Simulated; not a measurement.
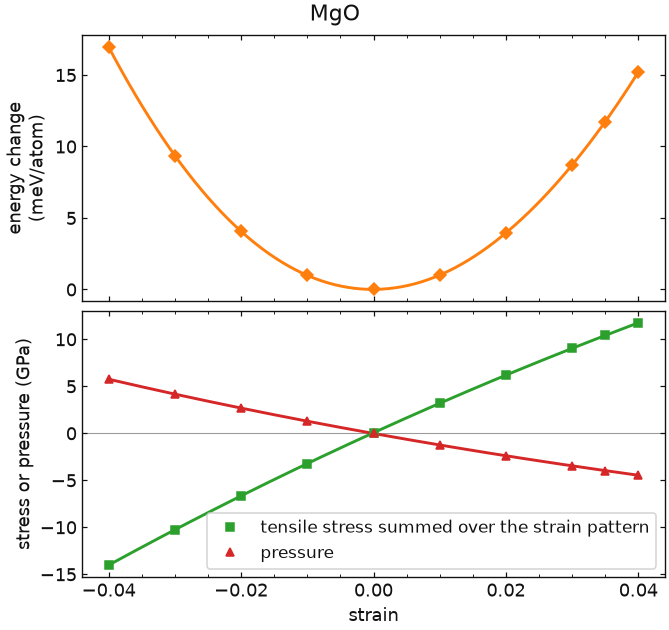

Method: homogeneous strain of a crystal along one Voigt pattern with engineering shear, fractional coordinates fixed, by plane-wave density functional theory with PAW datasets, free energies less that of the undisturbed cell, pressure positive in compression; scalar-relativistic. Level: PBE, no spin polarisation.

wave cutoff 420 eV; k mesh 9×9×8; occupations Gaussian; smearing width 0.05 eV; k shift (0, 0, 0) (mesh steps); start as given; strain pattern (0, 1, 0, 0, 0, 0) (xx yy zz yz xz xy with engineering shear).

The given structure:
```xyz
2
Lattice="2.9380 0.0000 0.0000 -1.4690 2.5444 0.0000 0.0000 0.0000 2.6797" Properties=species:S:1:pos:R:3 pbc="T T T"
Mg    0.0000    0.0000    0.0000
O     0.0000    1.6963    1.3398
```

Caption: Energy change, tensile stress summed over the strain pattern and pressure against strain for MgO, space group P-6m2 (No. 187).

The energy rises on both sides of the starting structure, which is therefore the lowest of these points. The energy change is 16.95 meV/atom at strain −0.040 and 15.20 meV/atom at 0.040; the lowest computed point is at strain 0.000 (0.00 meV/atom). The tensile stress summed over the strain pattern rises from −14.0 GPa at strain −0.040 to 11.7 GPa at 0.040, and changes sign near 0.000. The pressure falls from 5.7 GPa at strain −0.040 to −4.5 GPa at 0.040, and changes sign near 0.000. The slope of stress against strain at the start, which at zero pressure is the clamped-ion constant C22, is 321 GPa.

Note: odd k mesh can miss points on the zone edge; reference crystal is not relaxed.

Timing: 10 of the runs behind this (PBE single point; inputs of 2 atoms) took 1.7 to 3.6 s of wall time each (median 3.3 s), on one thread (processor not recorded). Launch command: `dft run input.yaml --threads 1 --pin off --max-ram 1228MiB --backend cpu --events-out ev --progress --plain --runs-dir out`. The program was a development build.
